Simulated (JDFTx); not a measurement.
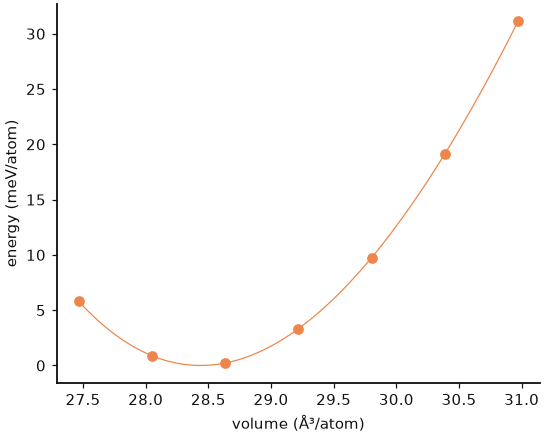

The figure shows the energy against volume.

Computed with JDFTx 1.7.0 (patched build): plane-wave DFT, no spin polarisation; energies at scaled volumes of the given cell, shape and fractions fixed, counted from the fit's minimum, third-order Birch-Murnaghan fit. Level: LDA.

### For which of these solids was it computed?
A. AlN, F-43m (No. 216)
B. InTe, Fm-3m (No. 225)
C. Os, P6_3/mmc (No. 194)

B, InTe: energy from 0.22 meV/atom to 31.13 meV/atom, V0 28.44 Å³/atom, B0 52.3 GPa. The others give: AlN, energy from 0.09 meV/atom to 42.81 meV/atom, V0 10.17 Å³/atom, B0 210 GPa; Os, energy from 0 meV/atom to 116 meV/atom, V0 13.67 Å³/atom, B0 449 GPa.

For Os, limits of the calculation: the atomic fractions, and in a volume scan the shape, are frozen while scaling, which makes layered, chain and framework solids too stiff.
